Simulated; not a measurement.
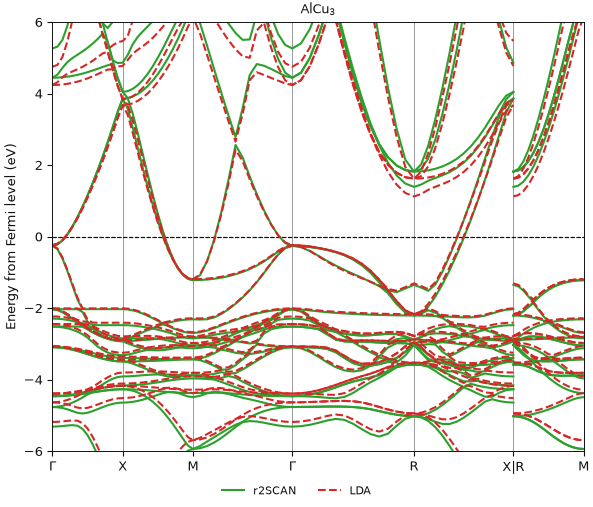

Band structures of AlCu3, space group Pm-3m, 4 atoms in the cell, by two methods on the same cell. Each is counted from its own Fermi level.

What changes from one method to the other?

Answer. Both give a metal. The 3 bands that come within 1 eV of the Fermi level differ by 0.05 eV on average and by 0.21 eV at most (between R and X).

Settings. r2SCAN: DFT r2SCAN, scalar-relativistic, plane waves, PAW, no spin polarisation, 12×12×12 k mesh, 500 eV cutoff, Gaussian smearing of 0.1 eV. LDA: DFT LDA, scalar-relativistic, plane waves, PAW, no spin polarisation, 12×12×12 k mesh, 420 eV cutoff, Gaussian smearing of 0.1 eV.

Cost: of two timed runs behind this, the shorter took 54 s of wall time and the longer 72 s, on one thread of Intel Xeon Platinum 8259CL (Skylake/Cascade Lake). Shared hosts; development build.
